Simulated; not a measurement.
Consider AgAu3.

Space group Pm-3m; the calculation finds a residual pressure of about 3 GPa at this fixed cell. Spin-orbit coupling, left out here, splits and shifts the levels of such heavy elements, by tenths of an eV up to several eV. The cell comes from a database of computed structures, not from a measurement.

```yaml
crystal:
  lattice:
    - [4.12163, 0.00000, 0.00000]
    - [0.00000, 4.12163, 0.00000]
    - [0.00000, 0.00000, 4.12163]
  atoms:
    - { symbol: Ag, position: [0.50000, 0.50000, 0.50000] }
    - { symbol: Au, position: [0.50000, 0.00000, 0.00000] }
    - { symbol: Au, position: [0.00000, 0.50000, 0.00000] }
    - { symbol: Au, position: [0.00000, 0.00000, 0.50000] }
```

Theory: DFT PBE, scalar-relativistic, plane waves, PAW.

> What makes up the frontier states of this crystal?

The calculation finds no gap at the Fermi level.
The states at the Fermi level: Au 6s (45 %), Au 5d (35 %) and Ag 5s (15 %) by Löwdin projection on a minimal orbital set; in space Au about 85 % and Ag about 15 %.

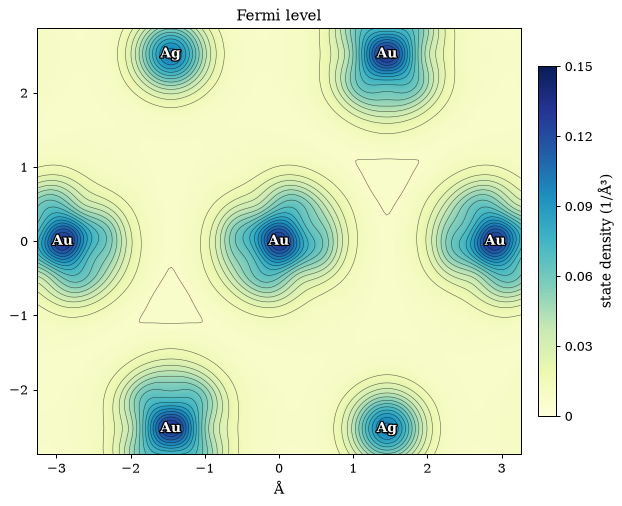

Computed densities of these states (window −0.25 to +0.25 eV about the Fermi level) on the (111) plane of the conventional cell.

In a PAW calculation such maps are meaningful between the atoms, not at the nuclei.

Time and hardware: of two timed runs behind this (inputs of 4 atoms), the shorter took 11 s of wall time and the longer 29 s, on one thread of Arm Neoverse N1. Launch command: `dft run input.yaml --threads 1 --pin off --max-ram 2560MiB --backend cpu --events-out ev --progress --plain --runs-dir out`. The hosts were shared with other jobs. The program was a development build.
